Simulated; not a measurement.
Structure data:

```xyz
16
Lattice="5.1286 0.0000 0.0000 0.0000 8.8829 0.0000 0.0000 0.0000 4.8541" Properties=species:S:1:pos:R:3 pbc="T T T"
Ti    3.4449    0.0000    3.6406
Ti    1.6837    0.0000    1.2135
Ti    3.4061    5.8996    3.6406
Ti    1.7225    5.8996    1.2135
Ti    0.8418    7.4249    3.6406
Ti    4.2867    7.4249    1.2135
O     5.0069    0.0000    2.5148
O     5.0069    0.0000    0.0877
Ti    0.8806    4.4415    3.6406
Ti    4.2479    4.4415    1.2135
Ti    0.8418    1.4581    3.6406
Ti    4.2867    1.4581    1.2135
Ti    3.4061    2.9834    3.6406
Ti    1.7225    2.9834    1.2135
O     2.4426    4.4415    2.5148
O     2.4426    4.4415    0.0877
```

> Say what kind of structure these coordinates give.

Chemical formula Ti3O. It is base-centred monoclinic, space group Cm (No. 8). Cell content 12 Ti, 4 O; Z = 4. Counting contacts within bonding distance, the coordination numbers are Ti 14 and O 6.

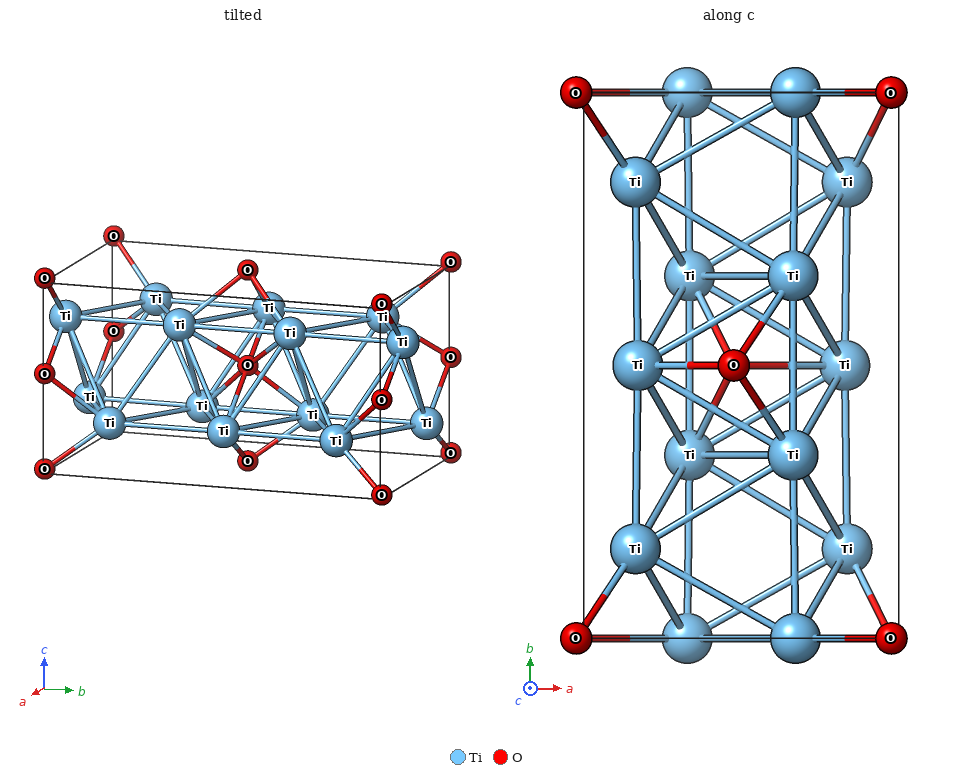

We look at a ball-and-stick model of the crystal slightly off an axis and along the c axis. The conventional unit cell is outlined; an atom on or near a face, edge or corner is repeated at each equivalent position.

Starting structure: a structure listed in the Materials Project. The cell was then strained or its atoms displaced on purpose. It was run through an electronic-structure code as a DFT input.

At this level of theory the run's own cell isn't at rest (force components up to 1.6 eV/Å), so its distances can differ from those at equilibrium, the more so the softer the solid.

Timing: the r2SCAN single point behind this (8 atoms in its input) took 4.2 min on 2 threads of Arm Neoverse V2, with a peak memory of 1.7 GiB. The command was `dft run input.yaml --threads 2 --pin off --max-ram 5120MiB --backend cpu --events-out ev --progress --plain --runs-dir out`. The host was shared, and the program was a development build.
